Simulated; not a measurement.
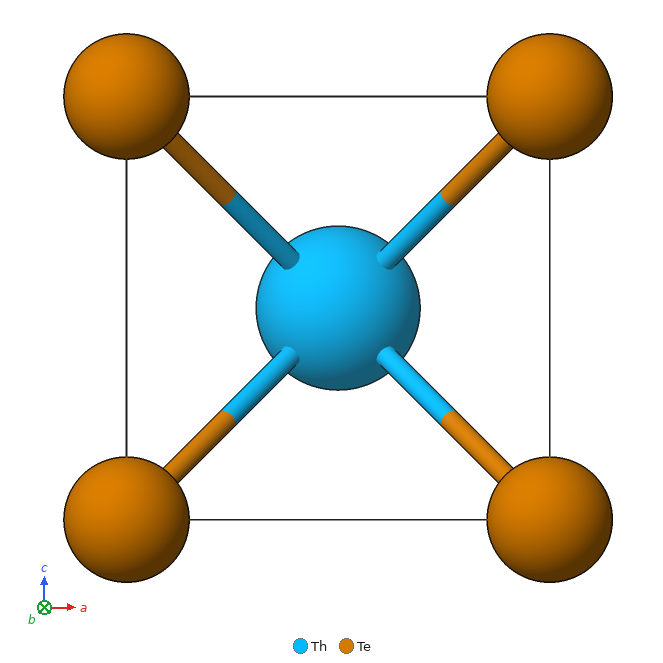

The figure gives a ball-and-stick picture of the atoms, viewed along the b axis. The frame is the conventional unit cell; atoms at its boundary are shown with their periodic copies.

Lattice: a = 3.87 Å, b = 3.87 Å, c = 3.87 Å, α = 90.00°, β = 90.00°, γ = 90.00°.

The composition is ThTe.

**Describe the environment of the Th atoms.**

Each Th has eight Te in a cubic arrangement at about 3.3 Å.

**Describe the bonded network.**

The bonds build a three-dimensional framework.

Starting structure: a structure listed in the Materials Project. Earlier steps of the study may have refined or changed the cell and positions. It was run through an electronic-structure code as a DFT input.

Timing: a run of the calculation behind this (2 atoms in its input) took 8.7 s on one thread (processor not recorded). The program was a development build.
